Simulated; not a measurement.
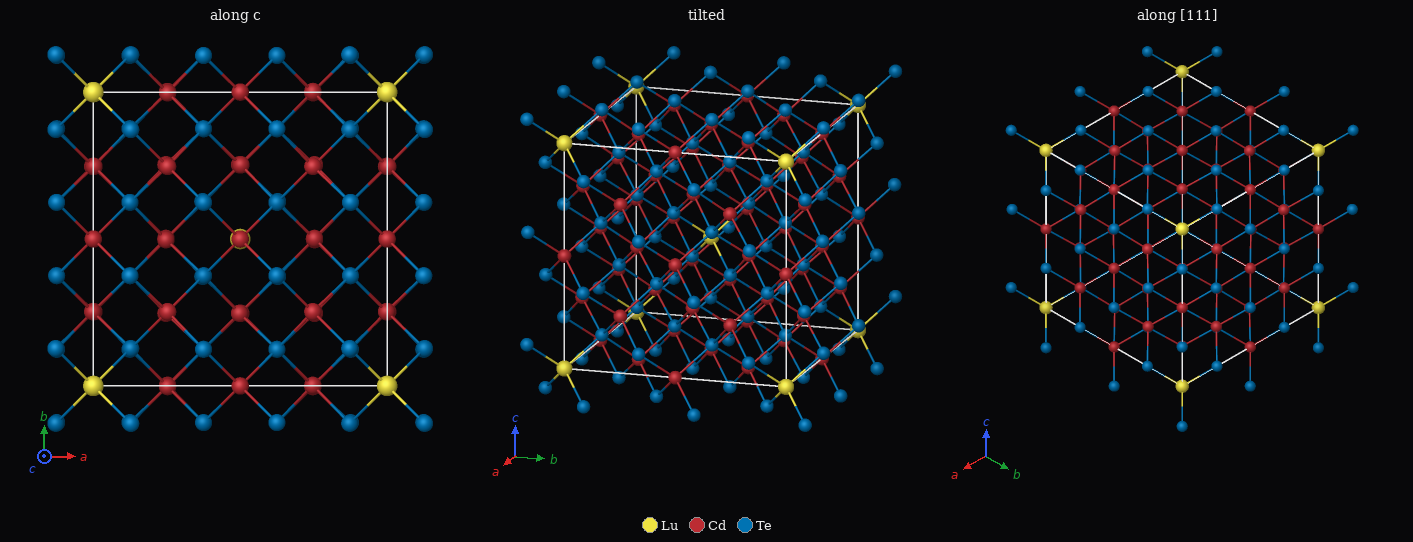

The figure gives a ball-and-stick picture of the atoms, viewed along the c axis, slightly off an axis and along [111]. The drawn cell (a repeat of the simulation cell) is outlined; an atom on or near a face, edge or corner is repeated at each equivalent position. Some atoms of the next cells are drawn as well.

The composition is LuCd$_{15}$Te$_{16}$.

What is Cd bonded to?

Answer. Four Te in a tetrahedral arrangement.

To which atoms is each Lu bonded?

Answer. Each Lu has four Te in a tetrahedral arrangement.

In how many dimensions do the bonds extend?

Answer. The bonds build a three-dimensional framework.

The model was built from a structure listed in the Materials Project, repeated into a supercell with a point defect put in. The atoms were relaxed in a fixed cell with the program, DFT r2SCAN, scalar-relativistic, plane waves, PAW.

A run of the r2SCAN relaxation behind this (32 atoms in its input) needed 4.3 min on 8 threads of Arm Neoverse V2, with a peak memory of 9.3 GiB. The host was shared, and the program was a development build.
